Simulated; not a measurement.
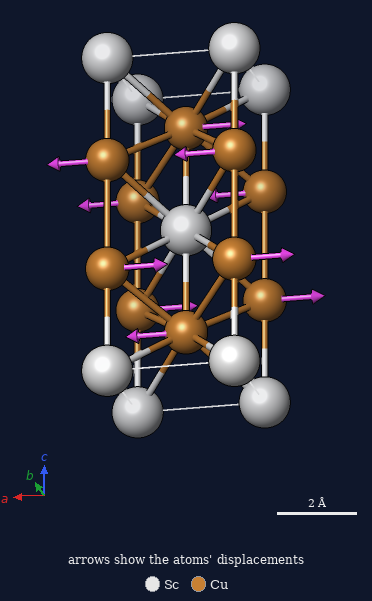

The lowest optical mode of crystalline ScCu2, space group I4/mmm (No. 139), at the zone centre. The pink arrows are the displacements of the atoms (eigenvector over the root of the mass), of arbitrary overall length and sign. The picture is a ball-and-stick view of the conventional cell (2 times the calculation's cell), seen from a free direction. Lengths and directions refer to the drawn axes.

These are results of an electronic-structure code, DFT PBE, scalar-relativistic, plane waves, PAW, not measurements. (plane-wave cutoff 420 eV; k-point mesh 20 × 20 × 20; occupations fermi dirac; smearing width 0.15 eV; no spin polarisation)

The frequencies depend somewhat on the k-mesh and the smearing.

### Is the structure stable against all modes at this point?

Yes: this softest mode has a real frequency, and so have all others here. That speaks for this wave vector alone: the rest of the zone isn't judged here. This is the E_g mode (doubly degenerate; one member of the set is drawn) at 151 cm⁻¹, the lowest optical level, Raman-active by symmetry. The Sc atoms stay at rest; atoms of one kind move against one another, with no net shift of their sublattice.

The PBE phonon run behind this took 24 min of wall time on one thread of Intel Xeon Platinum 8488C (Sapphire Rapids), with a peak memory of 2.1 GiB. The command was `dft run input.yaml --threads 1 --pin off --max-ram 2560MiB --backend cpu --events-out ev --progress --plain --runs-dir out`. The host was shared, and the program was a development build.
